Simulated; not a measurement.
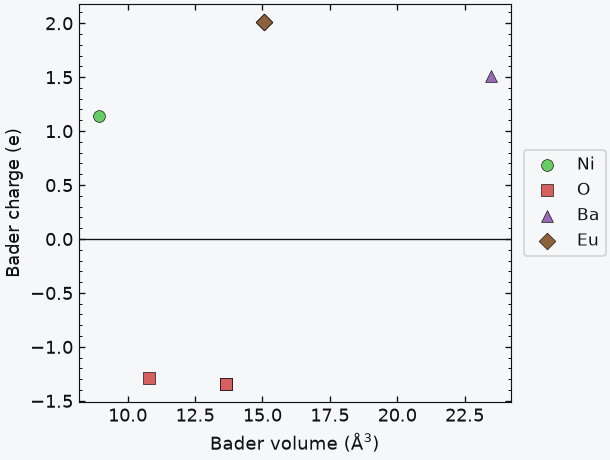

Bader charges of the atoms (positive: electrons lost), against the volumes of their basins. System: BaEu₂NiO₅, space group Immm, 9 atoms in the cell, a database entry, rescaled. Computed with an electronic-structure code: DFT with PBE, PAW plane waves, Ueff = 7.04 eV on Eu f; Ueff = 1.77 eV on Ni d, spin-polarised, 5×5×5 k mesh, 420 eV cutoff, Fermi-Dirac smearing of 0.037 eV.

The Bader charges are Eu +2.01 e, Ba +1.51 e, Ni +1.13 e and O −1.33 e. Summed over the cell, Eu gives up most (4.0 e) and O takes most (6.7 e). Ba has the largest basins, 23.5 Å³ on average, and Ni the smallest, 8.9 Å³.

Spin-orbit coupling is left out, which matters for Eu.

The run behind this (9 atoms in its input) needed 2.2 min (wall time) on 2 threads of Intel Xeon Platinum 8375C (Ice Lake), with a peak memory of 1.6 GiB. The host was shared, and the program was a development build.
